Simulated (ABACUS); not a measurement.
**Geometry relaxation of Pt (part 2 of 2)**

Pt (Fm-3m, 1 atom in the cell); Kohn-Sham DFT of a periodic cell, PBEsol, SG15 ONCV 1.2 PBE, no spin polarisation (ABACUS 3.10.1); cutoff 1360.57 eV, 11×11×11 k-mesh, fermi-dirac of 0.05 eV. The structure derives from an entry of the Crystallography Open Database.

Geometry of the input (Å; fractional positions):
```
2.7731  0.0000  0.0000
1.3866  2.4016  0.0000
1.3866  0.8005  2.2643
Pt 0.0000  0.0000  0.0000
```

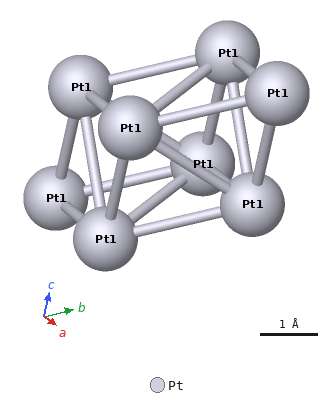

**Figure 1.** The geometry at step 1 of the log (ball-and-stick view of the cell of the calculation, seen slightly off an axis; atoms are numbered from 1 in the order of the input).

**What the program printed, continued**
```
           k-point number in this process = 56
       minimum distributed K point number = 56
[... stars of the k points ...]

[... K-POINTS CARTESIAN COORDINATES: 56 rows ...]

[... K-POINTS DIRECT COORDINATES: 56 rows ...]

 SETUP PLANE WAVES FOR WAVE FUNCTIONS
     energy cutoff for wavefunc (unit:Ry) = 100
              fft grid for wave functions = [ 36, 36, 36 ]
                    number of plane waves = 2445
                         number of sticks = 241

 PARALLEL PW FOR WAVE FUNCTIONS
     PROC   COLUMNS(POT)             PW
        1             60            611
        2             61            613
        3             60            611
        4             60            610
 --------------- sum -------------------
        4            241           2445

 SET NONLOCAL PSEUDOPOTENTIAL PROJECTORS
 max number of nonlocal projetors among all species is 8

 -------------------------------------------
 SELF-CONSISTENT
 -------------------------------------------

 SETUP SEARCHING RADIUS FOR PROGRAM TO SEARCH ADJACENT ATOMS
                  longest orb rcut (Bohr) = 7
   longest nonlocal projector rcut (Bohr) = 3.08
                     search radius (Bohr) = 20.2
              searching radius is (Bohr)) = 20.2
         searching radius unit is (Bohr)) = 1.89
                         PeriodicBoundary = 1
                        Radius(unit:lat0) = 10.7
                                   glayer = [ 6, 6, 6 ]
                             glayer_minus = [ 5, 5, 5 ]

Find the coordinate range of the input atom(unit:lat0).
                                  min_tau = [ -27.8, -16, -11.3 ]
                                  max_tau = [ 27.8, 16, 11.3 ]
                                BoxNumber = [ 11, 11, 11 ]

 SETUP EXTENDED REAL SPACE GRID FOR GRID INTEGRATION
                          real space grid = [ 36, 36, 36 ]
                 big cell numbers in grid = [ 12, 12, 12 ]
             meshcell numbers in big cell = [ 3, 3, 3 ]
                        extended fft grid = [ 20, 20, 20 ]
                dimension of extened grid = [ 53, 53, 53 ]
                            UnitCellTotal = 125
              Atom number in sub-FFT-grid = 1
    Local orbitals number in sub-FFT-grid = 26
                                ParaV.nnr = 42081
                                 init_chg = atomic

 LCAO ALGORITHM --------------- ION=   1  ELEC=   1--------------------------------

 Density error is 0.0226431487818
----------------------------------------------------------
     Energy           Rydberg                 eV
----------------------------------------------------------
 E_KohnSham     -242.4381746768      -3298.5405883233
 E_Harris       -243.4870505139      -3312.8112762023
 E_Fermi        1.7225227648         23.4361245359
----------------------------------------------------------

 LCAO ALGORITHM --------------- ION=   1  ELEC=   2--------------------------------

 Density error is 0.00765521030498
----------------------------------------------------------
     Energy           Rydberg                 eV
----------------------------------------------------------
 E_KohnSham     -242.4408704687      -3298.5772664537
 E_Harris       -242.0620691982      -3293.4234107664
 E_Fermi        1.6865784371         22.9470768688
----------------------------------------------------------

 LCAO ALGORITHM --------------- ION=   1  ELEC=   3--------------------------------

 Density error is 0.00229149747689
----------------------------------------------------------
     Energy           Rydberg                 eV
----------------------------------------------------------
 E_KohnSham     -242.4412428440      -3298.5823328806
 E_Harris       -242.5267798452      -3299.7461234868
 E_Fermi        1.6982959191         23.1065013895
----------------------------------------------------------

 LCAO ALGORITHM --------------- ION=   1  ELEC=   4--------------------------------

 Density error is 0.000105490672833
----------------------------------------------------------
     Energy           Rydberg                 eV
----------------------------------------------------------
 E_KohnSham     -242.4412559568      -3298.5825112895
 E_Harris       -242.4390818583      -3298.5529311610
 E_Fermi        1.6960723216         23.0762477936
----------------------------------------------------------

 LCAO ALGORITHM --------------- ION=   1  ELEC=   5--------------------------------

 Density error is 4.5719005788e-06
----------------------------------------------------------
     Energy           Rydberg                 eV
----------------------------------------------------------
 E_KohnSham     -242.4412559693      -3298.5825114593
 E_Harris       -242.4415121135      -3298.5859964791
 E_Fermi        1.6961258833         23.0769765380
----------------------------------------------------------

 LCAO ALGORITHM --------------- ION=   1  ELEC=   6--------------------------------

 Density error is 5.31875071368e-07
----------------------------------------------------------
     Energy           Rydberg                 eV
----------------------------------------------------------
 E_KohnSham     -242.4412559693      -3298.5825114594
 E_Harris       -242.4412664595      -3298.5826541852
 E_Fermi        1.6961197045         23.0768924707
----------------------------------------------------------

 LCAO ALGORITHM --------------- ION=   1  ELEC=   7--------------------------------

 Density error is 4.20335218623e-08
----------------------------------------------------------
     Energy           Rydberg                 eV
----------------------------------------------------------
 E_KohnSham     -242.4412559696      -3298.5825114626
 E_KS(sigma->0) -242.4406339533      -3298.5740484977
 E_Harris       -242.4412537293      -3298.5824809817
 E_band         -9.8799764610        -134.4239759749
 E_one_elec     -59.0328671478       -803.1833624874
 E_Hartree      39.6772426874        539.8365814777
 E_xc           -23.0376732036       -313.4436242308
 E_Ewald        -200.0467142731      -2721.7751802923
 E_entropy(-TS) -0.0012440324        -0.0169259297
 E_descf        0.0000000000         0.0000000000
 E_exx          0.0000000000         0.0000000000
 E_Fermi        1.6961193446         23.0768875740
----------------------------------------------------------

 charge density convergence is achieved
 final etot is -3298.5825115 eV
 EFERMI = 23.076887574 eV

 STATE ENERGY(eV) AND OCCUPATIONS    NSPIN == 1
 1/56 kpoint (Cartesian) = 0.0000 0.0000 0.0000 (438 pws)
       1       -75.6397     0.00150263
       2       -29.4286     0.00150263
       3       -29.4286     0.00150263
       4       -29.4286     0.00150263
       5        12.7739     0.00150263
       6        19.3181     0.00150263
       7        19.3181     0.00150263
       8        19.3181     0.00150263
       9        21.5078     0.00150263
      10        21.5078     0.00150263
      11        37.7773        0.00000
      12        42.8114        0.00000
      13        42.8114        0.00000

 2/56 kpoint (Cartesian) = 0.032718 0.018890 0.013357 (441 pws)
       1       -75.6372      0.0120210
       2       -29.4663      0.0120210
       3       -29.4340      0.0120210
       4       -29.4340      0.0120210
       5        13.1033      0.0120210
       6        19.1737      0.0120210
       7        19.4440      0.0120210
       8        19.4440      0.0120210
       9        21.4368      0.0120210
      10        21.4368      0.0120210
      11        38.2976        0.00000
      12        41.4213        0.00000
      13        43.3512        0.00000

 3/56 kpoint (Cartesian) = 0.065435 0.037779 0.026714 (439 pws)
       1       -75.6304      0.0120210
       2       -29.5668      0.0120210
       3       -29.4485      0.0120210
       4       -29.4485      0.0120210
       5        14.0012      0.0120210
       6        18.9102      0.0120210
       7        19.6763      0.0120210
       8        19.6763      0.0120210
       9        21.4062      0.0120210
      10        21.4062      0.0120210
      11        38.6781        0.00000
      12        39.4185        0.00000
      13        44.8429        0.00000

 4/56 kpoint (Cartesian) = 0.098153 0.056669 0.040071 (438 pws)
       1       -75.6215      0.0120210
       2       -29.6968      0.0120210
       3       -29.4675      0.0120210
       4       -29.4675      0.0120210
       5        15.0778      0.0120210
       6        19.0545      0.0120210
       7        19.6622      0.0120210
       8        19.6622      0.0120210
       9        21.8111      0.0120210
      10        21.8111      0.0120210
      11        35.6023        0.00000
      12        39.3755        0.00000
      13        45.8466        0.00000

 5/56 kpoint (Cartesian) = 0.13087 0.075558 0.053428 (438 pws)
       1       -75.6133      0.0120210
       2       -29.8146      0.0120210
       3       -29.4848      0.0120210
       4       -29.4848      0.0120210
       5        15.6419      0.0120210
       6        19.4463      0.0120210
       7        19.4463      0.0120210
       8        20.3019      0.0120210
       9        22.5358      0.0120208
      10        22.5358      0.0120208
      11        32.1964    7.39220e-82
      12        38.3480        0.00000
      13        43.6395        0.00000

 6/56 kpoint (Cartesian) = 0.16359 0.094448 0.066785 (442 pws)
       1       -75.6084      0.0120210
       2       -29.8839      0.0120210
       3       -29.4951      0.0120210
       4       -29.4951      0.0120210
       5        15.7270      0.0120210
       6        19.2849      0.0120210
       7        19.2849      0.0120210
       8        22.1220      0.0120210
       9        23.0855     0.00549654
      10        23.0855     0.00549654
      11        29.3429    4.51062e-57
      12        37.6570        0.00000
      13        42.1306        0.00000

[... levels at 50 further k points ...]

 correction force for each atom along direction 1 is -7.13123e-14
 correction force for each atom along direction 2 is 9.53950e-15
 correction force for each atom along direction 3 is -9.86588e-14
------------------------------------------------------------------------------------------
 TOTAL-FORCE (eV/Angstrom)
------------------------------------------------------------------------------------------
                       Pt1         0.0000000000         0.0000000000         0.0000000000
------------------------------------------------------------------------------------------

----------------------------------------------------------------
 TOTAL-STRESS (KBAR)
----------------------------------------------------------------
        -0.0251749360        -0.0000000000         0.0000000000
         0.0000000000        -0.0251749360         0.0000000000
         0.0000000000         0.0000000000        -0.0251749360
----------------------------------------------------------------
 TOTAL-PRESSURE: -0.025175 KBAR

 --------------------------------------------
 !FINAL_ETOT_IS -3298.5825114625558854 eV
 --------------------------------------------
```

**File opt.log**
```
       Step          Energy          fmax
LBFGS:    0    -3298.581984        0.159409
LBFGS:    1    -3298.582507        0.024865
LBFGS:    2    -3298.582511        0.000238
```

**Trajectory as extended XYZ (Å, eV, eV/Å), 3 frames, from step=0 to step=2**
```
1
Lattice="2.7731 0.0000 0.0000 1.3866 2.4016 0.0000 1.3866 0.8005 2.2643" Properties=species:S:1:pos:R:3:forces:R:3 step=0 energy=-3298.58198 pressure_GPa=1.69
Pt    0.0000    0.0000    0.0000    0.0000   0.0000   0.0000
1
Lattice="2.7795 0.0000 0.0000 1.3897 2.4071 -0.0000 1.3897 0.8024 2.2694" Properties=species:S:1:pos:R:3:forces:R:3 step=1 energy=-3298.58251 pressure_GPa=-0.26
Pt    0.0000    0.0000    0.0000    0.0000   0.0000   0.0000
1
Lattice="2.7786 0.0000 0.0000 1.3893 2.4063 0.0000 1.3893 0.8021 2.2687" Properties=species:S:1:pos:R:3:forces:R:3 step=2 energy=-3298.58251 pressure_GPa=-0.00
Pt    0.0000    0.0000    0.0000    0.0000   0.0000   0.0000
```

**Summary**

- outcome: converged
- space group (tolerance 0.01 Å): Fm-3m (225)
- electrons treated: 18
- free energy: −3298.5825 eV
- Fermi energy: 23.077 eV
- gap on the k-point mesh: none (metallic)
- pressure: 0.00 GPa
- final volume: 15.17 Å³
- largest force (length of the vector) at the end: under 0.001 eV/Å
- final cell: a = 2.779 Å, b = 2.779 Å, c = 2.779 Å, α = 60.00°, β = 60.00°, γ = 60.00°
- hardware: 4 threads of AMD EPYC (Zen 5), 16 GiB of memory available, shared host

Points of doubt noted for this run: home made orbitals. Spin–orbit coupling is left out, which matters for Pt.
